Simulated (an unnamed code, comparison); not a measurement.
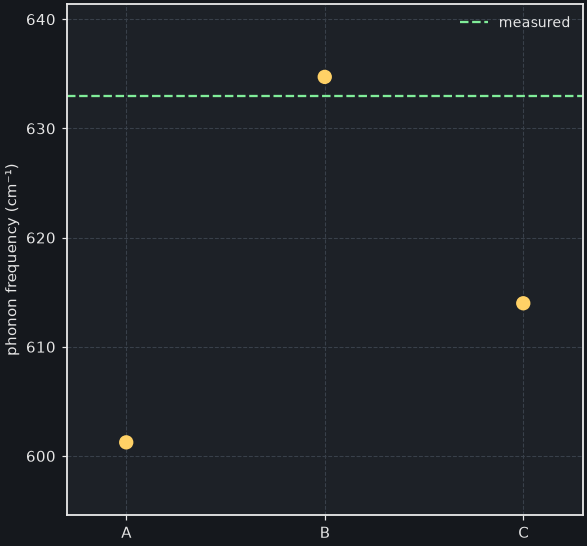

The picture above shows the phonon frequency (Eu no.4) by several levels of theory beside the measured value for Al₂O₃ (corundum), space group R-3c (No. 167). The labels are replaced by letters. In alphabetical order the cases are: PBE; PBEsol; r2SCAN.

Cell as given: a = 5.130 Å, b = 5.130 Å, c = 5.130 Å, α = 55.29°, β = 55.29°, γ = 55.29°; 10 atoms.

How it was computed, with the unnamed code: density functional and related methods for the ideal system with static nuclei, beside a published experiment.

The measurement: infrared reflectance with oscillator fit; bare r-plane substrate.

**Which letter stands for which level of theory?**

A: PBE (601.2 cm⁻¹); B: r2SCAN (634.7 cm⁻¹); C: PBEsol (614.0 cm⁻¹).

Caveats: about the measurement: oscillator fit to r-plane substrate reflectance at 45° p-polarization; about the measurement and the calculation: same symmetry and rank, transverse mode with dipole perpendicular to c; runs made as convergence tests (coarser mesh, lower cutoff, thinner slab) are left out here.

Notes kept with the whole set of runs made for this paper; some concern runs or levels that aren't shown here:
- Warning in the output of PBE, cutoff lowered to 240 eV gamma on 6×6×6: Warning: basis.ecutwfc = 240 eV is below the records' recommended 420 eV, and the density's cutoff is lower with it unless basis.ecutrho_ratio is high enough to keep the records' density cutoff: compare with a run at a higher cutoff
- Warning in the output of PBE, coarse k mesh gamma on 3×3×3: WARN: field response: ε∞ stands inside a basis, on 4×4×4 points; the force constants stand on the 3×3×3 k-mesh, whose period is 13.34 times the interband length at k = (0.0000, 0.0000, 0.0000), direct gap 5.851 eV, under 14: take them and everything formed from them as unconverged, and compare with a denser kpoints.mp_grid
- The levels marked 'coarse k mesh' or 'cutoff lowered' are unconverged on purpose, to show what the saving costs.
- The runs used are flagged as follows: the cutoff lies below the one recommended for the datasets (PBE, cutoff lowered to 240 eV gamma on 6×6×6); the k mesh is coarse for the response to a field (PBE, coarse k mesh gamma on 3×3×3).

Run times: 14 of the runs behind this (unnamed code) took 4.2 s to 9 min of wall time each (median 36 s), on 1 to 4 threads of various Arm Neoverse and Intel Xeon processors. Of these: PBEsol cell relaxation (10 atoms), 6.8 s on 2 threads; r2SCAN cell relaxation (10 atoms), 9.4 s on 4 threads; PBE+D3(BJ) cell relaxation (10 atoms), 12 s on 4 threads; PBE phonon run (3 runs), 83 s to 9 min each on 1 to 2 threads; r2SCAN phonon run, 4.7 min on 4 threads; PBEsol phonon run, 8.9 min on 2 threads. This isn't a like-for-like benchmark. The hosts were shared with other jobs. The unnamed code was a development build.
